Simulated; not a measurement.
System: HfN, space group Fm-3m (No. 225).

The given structure:
```xyz
2
Lattice="0.0000 2.2590 2.2590 2.2590 0.0000 2.2590 2.2590 2.2590 0.0000" Properties=species:S:1:pos:R:3 pbc="T T T"
Hf    0.0000    0.0000    0.0000
N     2.2590    2.2590    2.2590
```

How it was computed, with an electronic-structure code: homogeneous strain of a crystal along one Voigt pattern with engineering shear, fractional coordinates fixed, by plane-wave density functional theory with PAW datasets, free energies less that of the undisturbed cell, pressure positive in compression; scalar-relativistic. Level: PBEsol, no spin polarisation.

| setting | value |
| --- | --- |
| wave cutoff | 420 eV |
| k mesh | 18×18×18 |
| occupations | Gaussian |
| smearing width | 0.15 eV |
| k shift | (0, 0, 0) (mesh steps) |
| start | as given |
| strain pattern | (1, -1, 0, 0, 0, 0) (xx yy zz yz xz xy with engineering shear) |

The points at strain −0.015, −0.005, 0.01 and 0.02 follow from computed ones by symmetry.

Predict the energy change, tensile stress summed over the strain pattern and pressure against strain. The strain takes the values −0.0200, −0.0150, −0.0100, −0.0050, 0.0000, 0.0025, 0.0050, 0.0075, 0.0100, 0.0125, 0.0150, 0.0175, 0.0200.

The energy change is 13.81 meV/atom at strain −0.0200 and 13.81 meV/atom at 0.0200; the lowest computed point is at strain 0.0000 (0.00 meV/atom). The tensile stress summed over the strain pattern rises from −19.6 GPa at strain −0.0200 to 19.6 GPa at 0.0200, and changes sign near 0.0000. The pressure goes from −2.153 GPa at strain −0.0200 to −2.153 GPa at 0.0200, not monotonically, with a low of −3.017 GPa at 0.0000. The slope of tensile stress is 951 GPa.

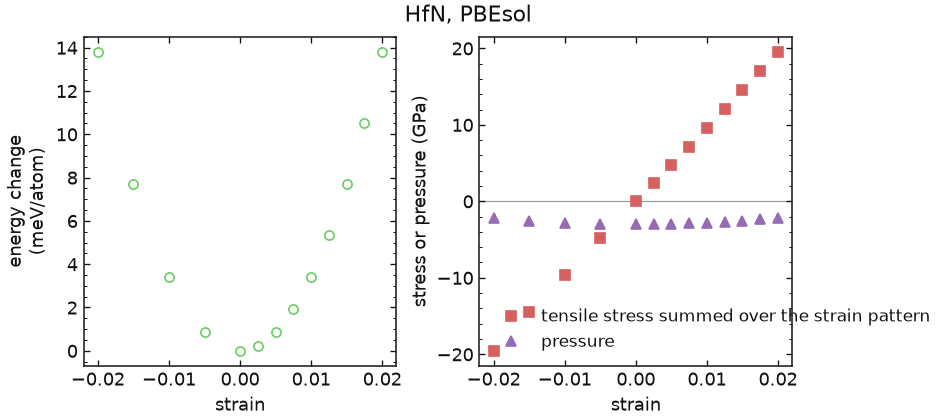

Limits of the calculation: no spin polarisation, a magnetic state may lie lower; reference crystal is not relaxed.

Run times: 9 of the runs behind this (PBEsol single point; inputs of 2 atoms) took 2.9 to 24 s of wall time each (median 24 s), on one thread of Arm Neoverse V1 or Intel Xeon 6975P-C (Granite Rapids). Launch command: `dft run input.yaml --threads 1 --pin off --max-ram 2560MiB --backend cpu --events-out ev --progress --plain --runs-dir out`. The hosts were shared, so the times are rough. The program was a development build.
